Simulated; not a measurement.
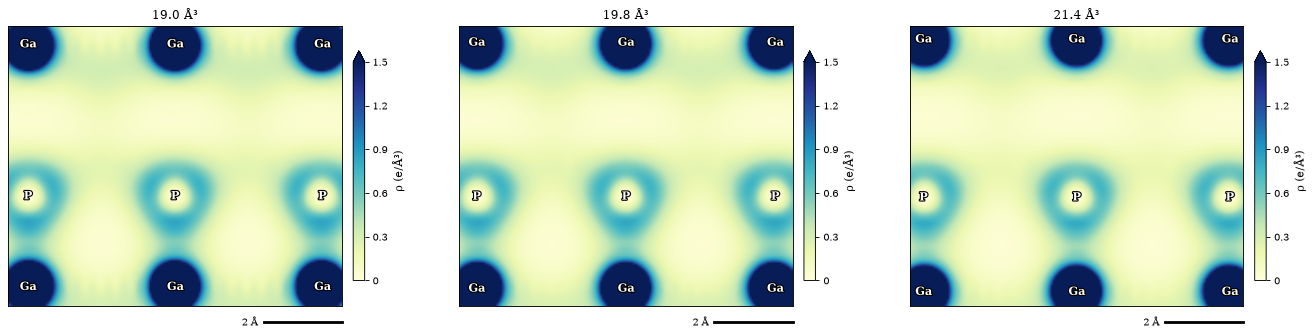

GaP. The valence charge density (pseudo) of cells scaled evenly to different volumes (given per atom above each panel), on the (100) plane of each (indices in the axes of the cell below), at one length scale and on one colour scale.

A structure from a database of computed crystals, not necessarily the ambient phase.

These are results of Kohn-Sham DFT of a periodic cell, LDA, built-in PAW, not measurements.

The density is the valence pseudo-density of a PAW calculation; it isn't the true density close to the nuclei.

The largest cell:

```
Ga P
1.0
     3.91707    0.00000    0.00000
    -1.95853    3.39228    0.00000
     0.00000    0.00000    6.45714
Ga P
2 2
Direct
  0.33333 0.66667 0.00005
  0.66667 0.33333 0.50005
  0.33333 0.66667 0.37395
  0.66667 0.33333 0.87395
```

| volume (Å³/atom) | Ga–P contact in the plane (Å) | ρ at its midpoint (e/Å³) | pressure (GPa) | gap on the mesh (eV) | 
| --- | --- | --- | --- | --- |
| 19.02 | 2.320 | 0.561 | 2.8 | 1.28 | 
| 19.83 | 2.352 | 0.531 | −1.1 | 1.25 | 
| 20.64 | 2.384 | ? | ? | ? | 
| 21.45 | 2.414 | 0.485 | −6.7 | 1.05 | 

What values belong in the row with question marks?

Answer. Over the known rows ln ρ falls by 1.54 per Å of Ga–P distance (a least-squares line), which gives 0.507 e/Å³ at 2.384 Å; the calculation gives 0.504 e/Å³. For the pressure, a straight line in volume between the neighbouring rows gives −3.9 GPa; the calculation gives −4.2. For the gap on the mesh, a straight line in volume between the neighbouring rows gives 1.15 eV; the calculation gives 1.15.

Time and hardware: 4 timed runs behind this (LDA single point; inputs of 4 atoms) took 3.3 to 3.7 s of wall time each, on 2 threads of Arm Neoverse V1. Launch command: `dft run input.yaml --threads 2 --pin off --max-ram 5120MiB --backend cpu --events-out ev --progress --plain --runs-dir out`. The hosts were shared with other jobs. The program was a development build.
